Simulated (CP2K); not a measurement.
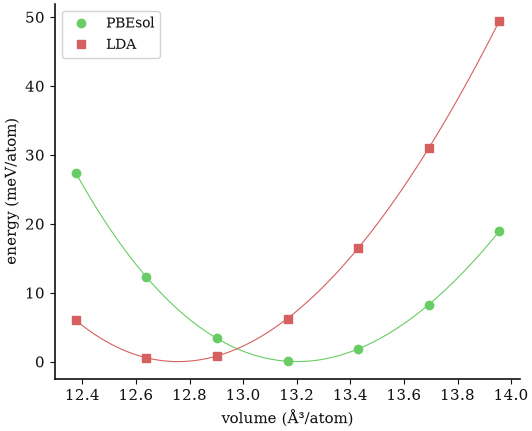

Plotted: energy against volume, with one curve for each functional, for Si₂Ni (space group Fm-3m).

Method: DFT in Gaussian orbitals with a plane-wave density, collinear spins; energies at scaled volumes of the given cell, shape and fractions fixed, counted from the fit's minimum, third-order Birch-Murnaghan fit (CP2K 2026.2). All runs: collinear spin.

| setting | value |
| --- | --- |
| k mesh | 9×9×9 |
| occupations | Fermi–Dirac |
| density cutoff | 8163 eV |

Settings that differ: PBEsol: potentials GTH-PBE-with-UZH-TZVP-basis (short-range-sets-on-d-metals), smearing width 0.05 eV; LDA: potentials GTH-PADE-with-UZH-TZVP-basis (short-range-sets-on-d-metals), smearing width 0.0259 eV.

The numbers behind the figure:

PBEsol:
| volume (Å³/atom) | energy (meV/atom) |
| --- | --- |
| 12.38 | 27.36 |
| 12.64 | 12.28 |
| 12.90 | 3.35 |
| 13.17 | 0.05 |
| 13.43 | 1.83 |
| 13.69 | 8.25 |
| 13.96 | 18.89 |

LDA:
| volume (Å³/atom) | energy (meV/atom) |
| --- | --- |
| 12.38 | 5.97 |
| 12.64 | 0.58 |
| 12.90 | 0.80 |
| 13.17 | 6.25 |
| 13.43 | 16.47 |
| 13.69 | 30.97 |
| 13.96 | 49.41 |

Wall times with 3 atoms in the input: LDA equation of state, 12 min; PBEsol equation of state, 13 min. They ran on one thread of Arm Neoverse V2. Each time covers all that its run computed. The hosts were shared with other jobs, which can slow a run.
